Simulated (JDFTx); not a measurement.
**Run report: TiAl, geometry relaxation (part 3 of 3)**

Continued. System: TiAl (2 atoms in the cell). Method: Kohn-Sham DFT of a periodic cell, PBE, SPMS-PBE-1.0, no spin polarisation (JDFTx 1.7.0 (patched build)); cutoff 1088.45 eV, 4×4×4 k-mesh, fermi-dirac of 0.05 eV. The structure derives from an entry of the Crystallography Open Database.

Geometry of the input (Å; fractional positions):
```
2.8373  0.0000  0.0000
0.0000  2.8373  0.0000
0.0000  0.0000  4.0591
Ti 0.0000  0.0000  0.0000
Al 0.5000  0.5000  0.5000
```

**What the program printed, continued**
```
-------- Electronic minimization -----------
Will mix electronic density at each iteration.
	FillingsUpdate:  mu: +0.408049704  nElectrons: 15.000000
	FillingsUpdate:  mu: +0.406640202  nElectrons: 15.000000
SCF: Cycle:  0   F: -59.805148098672305   dF: -2.073e-05   |Residual|: 5.935e-04   |deigs|: 6.935e-06
	FillingsUpdate:  mu: +0.406779360  nElectrons: 15.000000
SCF: Cycle:  1   F: -59.805149252665444   dF: -1.154e-06   |Residual|: 1.924e-04   |deigs|: 2.154e-04
	FillingsUpdate:  mu: +0.406754784  nElectrons: 15.000000
[... 3 further cycles ...]
SCF: Cycle:  5   F: -59.805149319176429   dF: -8.205e-10   |Residual|: 1.976e-06   |deigs|: 1.182e-06
	FillingsUpdate:  mu: +0.406749084  nElectrons: 15.000000
SCF: Cycle:  6   F: -59.805149319476094   dF: -2.997e-10   |Residual|: 2.018e-06   |deigs|: 3.147e-07
SCF: Converged (|Delta E|<1.000000e-09 for 2 iters).

Setting wave functions to eigenvectors of Hamiltonian
# Lattice vectors:
R =
[      5.41088            0            0  ]
[            0      5.41088            0  ]
[            0            0      7.46426  ]
unit cell volume = 218.536

# Strain tensor in Cartesian coordinates:
[   0.00916811            0            0  ]
[            0   0.00916811            0  ]
[            0            0    -0.026898  ]

# Stress tensor in Cartesian coordinates [Eh/a0^3]:
[  3.27637e-06            0            0  ]
[            0  3.27637e-06            0  ]
[            0            0  5.10926e-06  ]

# Ionic positions in cartesian coordinates:
ion Ti  -0.000000000000000  -0.000000000000000  -0.000000000024328 1
ion Al   2.705438396439388   2.705438396439388   3.732131985426506 1

# Forces in Cartesian coordinates:
force Ti  -0.000000000000000  -0.000000000000000   0.000000000000000 1
force Al   0.000000000000000  -0.000000000000000   0.000000000000000 1

# Energy components:
   Eewald =      -40.1190418086619545
       EH =       15.9496746534111473
     Eloc =      -44.8665626461892728
      Enl =       -5.2495199581002057
      Exc =       -9.6614507962580856
 Exc_core =        1.2070178599388006
       KE =       22.9352479404394778
-------------------------------------
     Etot =      -59.8046347554200821
       TS =        0.0005145640560116
-------------------------------------
        F =      -59.8051493194760937

LatticeMinimize: Iter:   7  F: -59.805149319476094  |grad|_K:  2.495e-04  alpha:  1.000e+00  linmin:  7.659e-01

#--- Lowdin population analysis ---
# oxidation-state Ti +0.536
# oxidation-state Al -0.458

-------- Electronic minimization -----------
Will mix electronic density at each iteration.
	FillingsUpdate:  mu: +0.406749084  nElectrons: 15.000000
	FillingsUpdate:  mu: +0.407258907  nElectrons: 15.000000
SCF: Cycle:  0   F: -59.805149567264372   dF: -2.352e-06   |Residual|: 2.563e-04   |deigs|: 8.757e-07
	FillingsUpdate:  mu: +0.407201361  nElectrons: 15.000000
SCF: Cycle:  1   F: -59.805149806604256   dF: -2.393e-07   |Residual|: 7.106e-05   |deigs|: 8.947e-05
	FillingsUpdate:  mu: +0.407210352  nElectrons: 15.000000
[... 2 further cycles ...]
SCF: Cycle:  4   F: -59.805149819105111   dF: -3.205e-10   |Residual|: 3.143e-06   |deigs|: 1.565e-06
	FillingsUpdate:  mu: +0.407212571  nElectrons: 15.000000
SCF: Cycle:  5   F: -59.805149819192820   dF: -8.771e-11   |Residual|: 8.353e-07   |deigs|: 1.416e-07
SCF: Converged (|Delta E|<1.000000e-09 for 2 iters).

Setting wave functions to eigenvectors of Hamiltonian
# Lattice vectors:
R =
[      5.40956            0            0  ]
[            0      5.40956            0  ]
[            0            0      7.46068  ]
unit cell volume = 218.325

# Strain tensor in Cartesian coordinates:
[   0.00892309            0            0  ]
[            0   0.00892309            0  ]
[            0            0   -0.0273652  ]

# Stress tensor in Cartesian coordinates [Eh/a0^3]:
[ -1.33559e-07            0            0  ]
[            0 -1.33559e-07            0  ]
[            0            0  1.07981e-06  ]

# Ionic positions in cartesian coordinates:
ion Ti  -0.000000000000000  -0.000000000000000  -0.000000000024316 1
ion Al   2.704781525314454   2.704781525314454   3.730340101898340 1

# Forces in Cartesian coordinates:
force Ti   0.000000000000000   0.000000000000000   0.000000000000000 1
force Al  -0.000000000000000  -0.000000000000000   0.000000000000000 1

# Energy components:
   Eewald =      -40.1330490581432571
       EH =       15.9431140334646333
     Eloc =      -44.8469255244577241
      Enl =       -5.2494499774982453
      Exc =       -9.6620852943590432
 Exc_core =        1.2070178619325289
       KE =       22.9367420840306728
-------------------------------------
     Etot =      -59.8046358750304421
       TS =        0.0005139441623794
-------------------------------------
        F =      -59.8051498191928204

LatticeMinimize: Iter:   8  F: -59.805149819192820  |grad|_K:  3.961e-05  alpha:  1.000e+00  linmin: -7.010e-01

#--- Lowdin population analysis ---
# oxidation-state Ti +0.536
# oxidation-state Al -0.458

-------- Electronic minimization -----------
Will mix electronic density at each iteration.
	FillingsUpdate:  mu: +0.407212571  nElectrons: 15.000000
	FillingsUpdate:  mu: +0.407256912  nElectrons: 15.000000
SCF: Cycle:  0   F: -59.805149832641284   dF: -6.202e-08   |Residual|: 2.971e-05   |deigs|: 2.799e-08
	FillingsUpdate:  mu: +0.407251060  nElectrons: 15.000000
SCF: Cycle:  1   F: -59.805149841475341   dF: -8.834e-09   |Residual|: 1.133e-05   |deigs|: 9.092e-06
	FillingsUpdate:  mu: +0.407250947  nElectrons: 15.000000
SCF: Cycle:  2   F: -59.805149842124486   dF: -6.491e-10   |Residual|: 5.948e-06   |deigs|: 6.018e-07
	FillingsUpdate:  mu: +0.407251367  nElectrons: 15.000000
SCF: Cycle:  3   F: -59.805149842263262   dF: -1.388e-10   |Residual|: 1.609e-06   |deigs|: 7.202e-07
SCF: Converged (|Delta E|<1.000000e-09 for 2 iters).

Setting wave functions to eigenvectors of Hamiltonian
# Lattice vectors:
R =
[      5.40971            0            0  ]
[            0      5.40971            0  ]
[            0            0      7.45977  ]
unit cell volume = 218.31

# Strain tensor in Cartesian coordinates:
[   0.00895009            0            0  ]
[            0   0.00895009            0  ]
[            0            0   -0.0274835  ]

# Stress tensor in Cartesian coordinates [Eh/a0^3]:
[ -2.61113e-07            0            0  ]
[            0 -2.61113e-07            0  ]
[            0            0  4.70229e-07  ]

# Ionic positions in cartesian coordinates:
ion Ti  -0.000000000000000  -0.000000000000000  -0.000000000024313 1
ion Al   2.704853917392069   2.704853917392069   3.729886193125455 1

# Forces in Cartesian coordinates:
force Ti   0.000000000000000   0.000000000000000   0.000000000000000 1
force Al  -0.000000000000000   0.000000000000000   0.000000000000000 1

# Energy components:
   Eewald =      -40.1346409154917225
       EH =       15.9420372110766113
     Eloc =      -44.8443218191340520
      Enl =       -5.2494498679178037
      Exc =       -9.6621291598128796
 Exc_core =        1.2070178614547056
       KE =       22.9368507980484573
-------------------------------------
     Etot =      -59.8046358917766980
       TS =        0.0005139504865666
-------------------------------------
        F =      -59.8051498422632619

LatticeMinimize: Iter:   9  F: -59.805149842263262  |grad|_K:  2.160e-05  alpha:  1.000e+00  linmin: -9.344e-01
LatticeMinimize: Converged (|Delta F|<1.000000e-06 for 2 iters).

#--- Lowdin population analysis ---
# oxidation-state Ti +0.536
# oxidation-state Al -0.458

Dumping 'run.eigStats' ...
	eMin: -1.672805 at state 0 ( [ +0.000000 +0.000000 +0.000000 ] spin 0 )
	HOMO: +0.403830 at state 15 ( [ +0.500000 +0.500000 +0.000000 ] spin 0 )
	mu  : +0.407251
	LUMO: +0.409165 at state 10 ( [ +0.250000 +0.250000 +0.250000 ] spin 0 )
	eMax: +0.771169 at state 2 ( [ +0.000000 +0.000000 +0.500000 ] spin 0 )
	HOMO-LUMO gap: +0.005335
	Optical gap  : +0.020768 at state 10 ( [ +0.250000 +0.250000 +0.250000 ] spin 0 )
Done!
```

**Trajectory as extended XYZ (Å, eV, eV/Å), 10 frames, from step=0 to step=9**
```
2
Lattice="2.8373 0.0000 0.0000 0.0000 2.8373 0.0000 0.0000 0.0000 4.0591" Properties=species:S:1:pos:R:3:forces:R:3 step=0 energy=-1627.37460
Ti    0.0000    0.0000    0.0000    0.0000   0.0000   0.0000
Al    1.4186    1.4186    2.0295    0.0000   0.0000   0.0000
2
Lattice="2.8373 0.0000 0.0000 0.0000 2.8373 0.0000 0.0000 0.0000 4.0530" Properties=species:S:1:pos:R:3:forces:R:3 step=1 energy=-1627.37531
Ti    0.0000    0.0000    0.0000    0.0000   0.0000   0.0000
Al    1.4187    1.4187    2.0265    0.0000   0.0000   0.0000
2
Lattice="2.8390 0.0000 0.0000 0.0000 2.8390 0.0000 0.0000 0.0000 4.0173" Properties=species:S:1:pos:R:3:forces:R:3 step=2 energy=-1627.37803
Ti    0.0000    0.0000    0.0000    0.0000   0.0000   0.0000
Al    1.4195    1.4195    2.0086    0.0000   0.0000   0.0000
2
Lattice="2.8479 0.0000 0.0000 0.0000 2.8479 0.0000 0.0000 0.0000 4.0023" Properties=species:S:1:pos:R:3:forces:R:3 step=3 energy=-1627.37920
Ti    0.0000    0.0000    0.0000    0.0000   0.0000   0.0000
Al    1.4240    1.4240    2.0011    0.0000   0.0000   0.0000
2
Lattice="2.8509 0.0000 0.0000 0.0000 2.8509 0.0000 0.0000 0.0000 3.9824" Properties=species:S:1:pos:R:3:forces:R:3 step=4 energy=-1627.38007
Ti    0.0000    0.0000    0.0000    0.0000   0.0000   0.0000
Al    1.4255    1.4255    1.9912    0.0000   0.0000   0.0000
2
Lattice="2.8585 0.0000 0.0000 0.0000 2.8585 0.0000 0.0000 0.0000 3.9663" Properties=species:S:1:pos:R:3:forces:R:3 step=5 energy=-1627.38074
Ti    0.0000    0.0000    0.0000    0.0000   0.0000   0.0000
Al    1.4292    1.4292    1.9831    0.0000   0.0000   0.0000
2
Lattice="2.8596 0.0000 0.0000 0.0000 2.8596 0.0000 0.0000 0.0000 3.9489" Properties=species:S:1:pos:R:3:forces:R:3 step=6 energy=-1627.38097
Ti    0.0000    0.0000    0.0000    0.0000   0.0000   0.0000
Al    1.4298    1.4298    1.9745    0.0000   0.0000   0.0000
2
Lattice="2.8633 0.0000 0.0000 0.0000 2.8633 0.0000 0.0000 0.0000 3.9499" Properties=species:S:1:pos:R:3:forces:R:3 step=7 energy=-1627.38102
Ti    0.0000    0.0000    0.0000    0.0000   0.0000   0.0000
Al    1.4317    1.4317    1.9750    0.0000   0.0000   0.0000
2
Lattice="2.8626 0.0000 0.0000 0.0000 2.8626 0.0000 0.0000 0.0000 3.9480" Properties=species:S:1:pos:R:3:forces:R:3 step=8 energy=-1627.38103
Ti    0.0000    0.0000    0.0000    0.0000   0.0000   0.0000
Al    1.4313    1.4313    1.9740    0.0000   0.0000   0.0000
2
Lattice="2.8627 0.0000 0.0000 0.0000 2.8627 0.0000 0.0000 0.0000 3.9475" Properties=species:S:1:pos:R:3:forces:R:3 step=9 energy=-1627.38103
Ti    0.0000    0.0000    0.0000    0.0000   0.0000   0.0000
Al    1.4313    1.4313    1.9738    0.0000   0.0000   0.0000
```

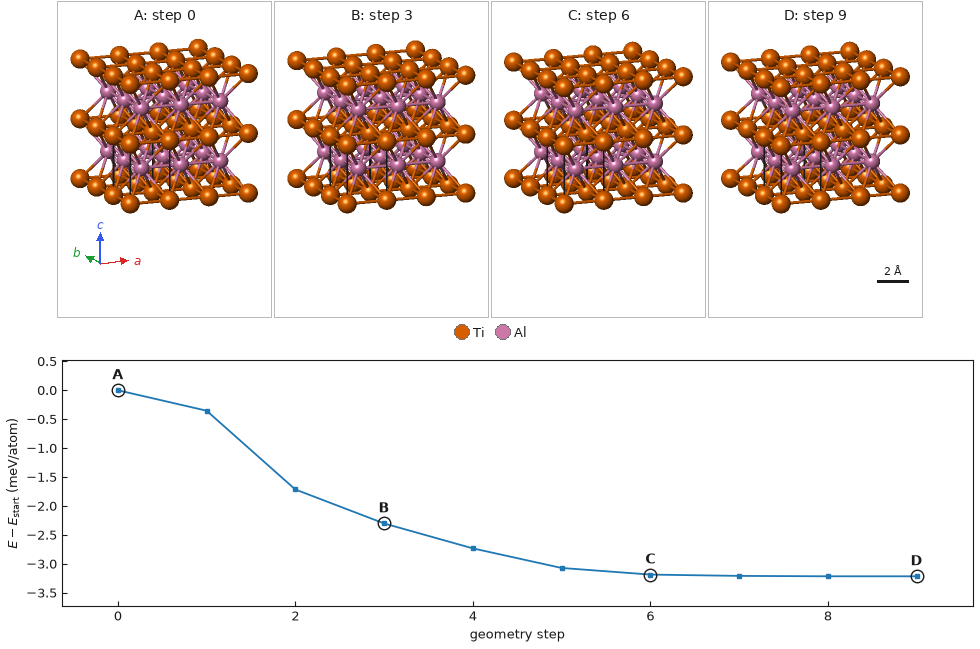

Figure 1. Frames of the relaxation (ball-and-stick view of the cell of the calculation, repeated 3 × 3 × 2, seen slightly off an axis) above the curves, on which the letters mark them (steps are counted from 0).

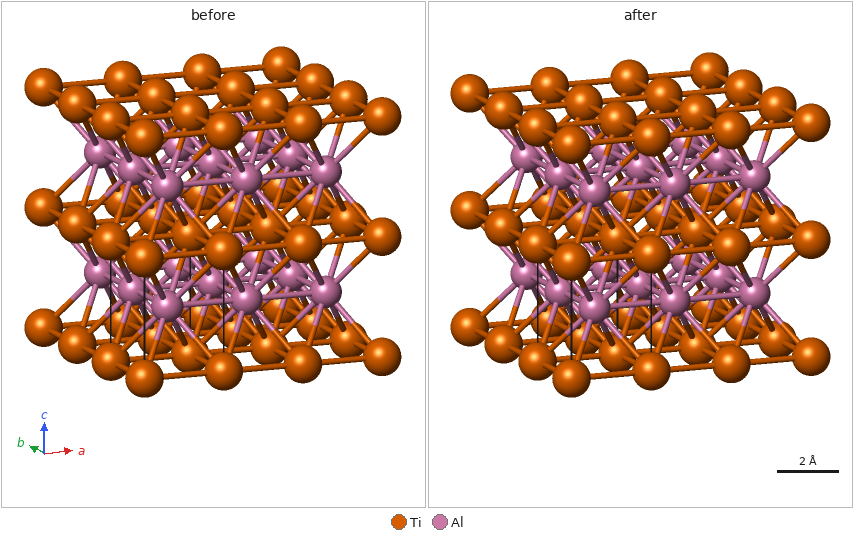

Figure 2. Before (left) and after (right) the relaxation, at one scale (ball-and-stick view of the cell of the calculation, repeated 3 × 3 × 2, seen slightly off an axis). Over 9 geometry steps the energy falls by 3.2 meV per atom. All forces vanish by symmetry, so only the cell relaxes. The atoms keep their places relative to the cell (all moves are under 0.005 Å). Cell: a = b 2.837 → 2.863 Å (+0.9 %), c 4.059 → 3.948 Å (−2.7 %). Volume −1.0 %. Distances before and after: Ti1–Al2 2.854 → 2.827 Å, Ti1–Ti1 2.837 → 2.863 Å, Al2–Al2 2.837 → 2.863 Å. The space group stays P4/mmm (No. 123). (Atoms are counted from 1 in the order of the input.)

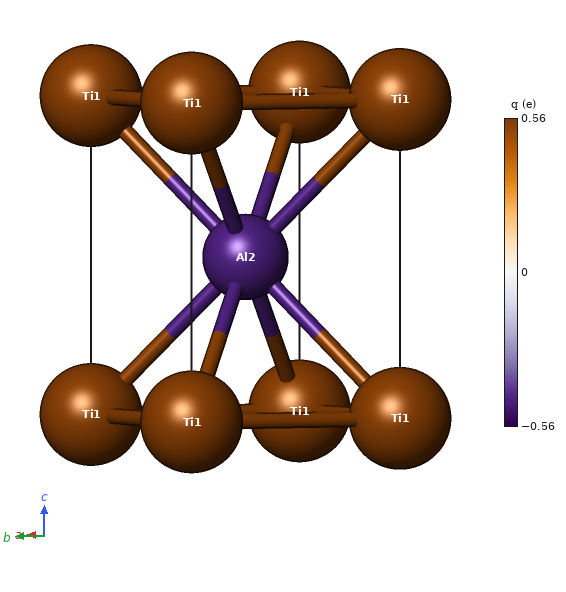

Figure 3. Löwdin charges, as the colour of each atom (ball-and-stick view of the cell of the calculation, seen at an oblique angle; atoms are numbered from 1 in the order of the input). By element: Ti +0.54 and Al −0.46 e.

**Summary**

- outcome: converged
- space group (tolerance 0.01 Å): P4/mmm (123)
- electrons treated: 15
- free energy: −1627.3810 eV
- Fermi energy: 11.082 eV
- gap on the k-point mesh: none (metallic)
- pressure: 0.00 GPa
- final volume: 32.35 Å³
- largest force (length of the vector) at the end: under 0.001 eV/Å
- final cell: a = 2.863 Å, b = 2.863 Å, c = 3.948 Å, α = 90.00°, β = 90.00°, γ = 90.00°
- hardware: 1 thread of Intel Xeon (Granite Rapids), 32 GiB of memory available, shared host

**Remarks**

Points of doubt noted for this run: coarse mesh. The k-point mesh is coarse for a cell of this size, so the results may not be converged.
